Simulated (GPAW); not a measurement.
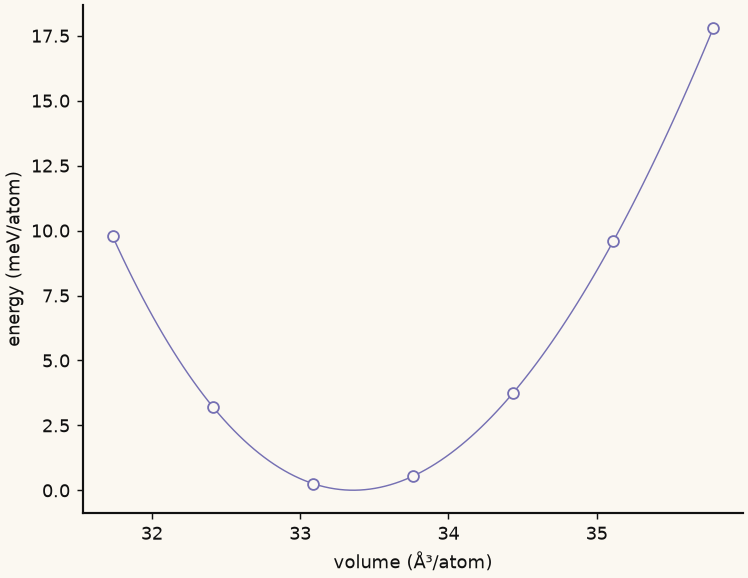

The picture above shows the energy against volume.

Calculation (GPAW 26.7.0): PAW DFT in plane waves, on a grid or in atomic orbitals, no spin polarisation; energies at scaled volumes of the given cell, shape and fractions fixed, counted from the fit's minimum, third-order Birch-Murnaghan fit. Level: PBEsol.

Question: For which of these solids was it computed?
A. CuI, F-43m (No. 216)
B. PdRh, R-3m (No. 166)
C. MgTe, F-43m (No. 216)

Answer: C, MgTe: energy from 0.26 meV/atom to 17.81 meV/atom, V0 33.36 Å³/atom, B0 36.4 GPa. The others give: PdRh, energy from 1 meV/atom to 113 meV/atom, V0 14.07 Å³/atom, B0 243 GPa; CuI, energy from 0.01 meV/atom to 36.88 meV/atom, V0 26.69 Å³/atom, B0 48.1 GPa.

For PdRh, limits of the calculation: coarse k mesh; the atomic fractions, and in a volume scan the shape, are frozen while scaling, which makes layered, chain and framework solids too stiff.

Cost: 3 timed runs behind this (PBEsol equation of state; inputs of 2 atoms) needed 48 s to 6.5 min of wall time each, on one thread of AMD EPYC 9R45 (Zen 5) or Arm Neoverse V2. The hosts were shared with other jobs, which can slow a run.
